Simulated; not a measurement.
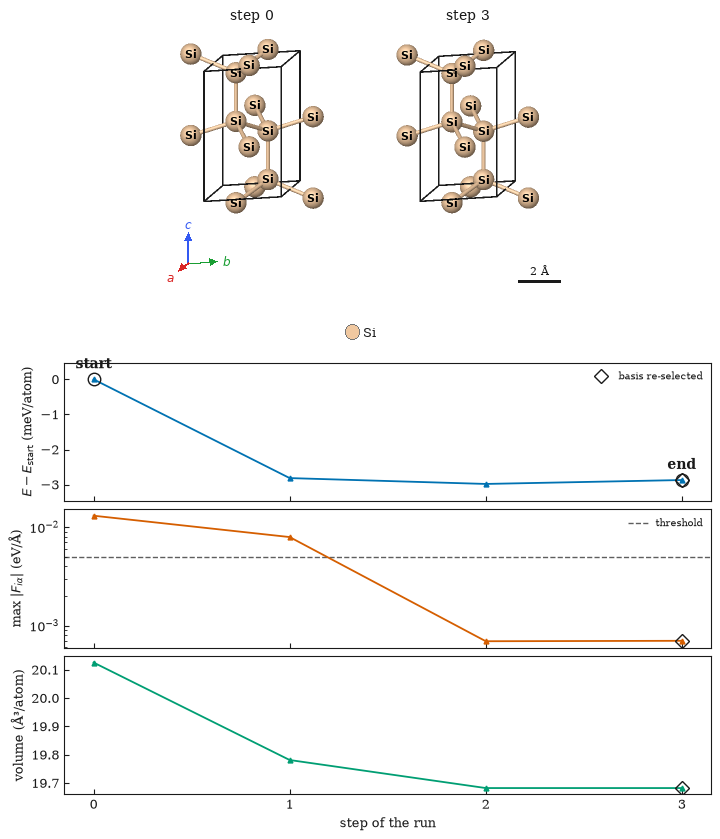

First and last geometry of a relaxation of crystalline Si (set up in P6_3/mmc), with the history of the run. A ball-and-stick model of the cell of the calculation, seen slightly off an axis.

These are results of DFT LDA, scalar-relativistic, plane waves, PAW, not measurements. Settings: plane-wave cutoff 420 eV; k-point mesh 12 × 12 × 6; occupations gaussian; smearing width 0.02 eV; no spin polarisation; cell and atoms relaxed; force threshold 0.005 eV/Å; at most 80 steps.

### Did the run converge, and what did it change?

It converged. No atom moves by more than 0.005 Å relative to the cell. The drawn cell changes as follows: a = b 3.831 → 3.802 Å (−0.8 %), c 6.333 → 6.289 Å (−0.7 %); the volume changes by −2.2 %. Near-neighbour distances that change, for instance: Si–Si 2.352 → 2.334 Å, Si–Si 2.368 → 2.352 Å. The space group stays P6_3/mmc (No. 194). The energy falls by 2.9 meV per atom in 2 accepted moves (3 points after the start). The largest force component goes from 0.013 to 0.0007 eV/Å. The pressure goes from −2.04 to 0.01 GPa. The SCF was repeated once at an unchanged geometry on a basis and grid sized afresh for the cell, which shifted the energy by 0.1 meV per atom at most.

Time and hardware: a run of the LDA cell relaxation behind this (4 atoms in its input) needed 36 s of wall time on one thread of Arm Neoverse N1. Launch command: `dft run input.yaml --threads 1 --pin off --max-ram 1228MiB --backend cpu --events-out ev --progress --plain --runs-dir out`. The host was shared, and the program was a development build.
